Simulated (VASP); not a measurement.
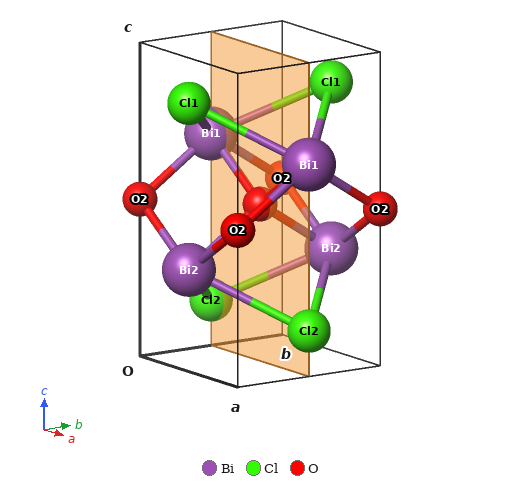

The shaded plane is a symmetry element of the crystal. Crystal: BiClO, the geometry relaxed with VASP, VASP Kohn-Sham DFT of a periodic cell, PBEsol with D3, VASP PAW PBE potentials, recommended. The drawing is computed from the coordinates (standard cell, symmetry found to 0.002 Å).

a = 3.872 Å, b = 3.872 Å, c = 7.204 Å, α = 90.00°, β = 90.00°, γ = 90.00°.

```csv
atom,x,y,z
Bi1,0.0000,0.5000,0.6754
Bi2,0.5000,0.0000,0.3246
Cl1,0.5000,0.0000,0.8551
Cl2,0.0000,0.5000,0.1449
O1,0.5000,0.5000,0.5000
O2,0.0000,0.0000,0.5000
```

Q: Is it a mirror or a glide plane, and what is the operation?

A: It is a mirror plane, parallel to (0 1 0), through (1/2, 1/2, 1/2): x, y, z → x, −y+1, z.

Q: Onto which atom does it carry each atom (up to whole multiples of a, b and c)?

A: Bi1 → Bi1, Bi2 → Bi2, Cl1 → Cl1, Cl2 → Cl2, O1 → O1, O2 → O2.

Q: What is the crystal's space group?

A: P4/nmm, No. 129, origin choice 1.

The PBEsol+D3 cell relaxation behind this (6 atoms in its input) took 9.1 min of wall time on one MPI rank of Intel Xeon Platinum 8488C (Sapphire Rapids). Launch command: `mpirun -np 1 vasp_std > vasp.out`. The host was shared, so the time is rough.
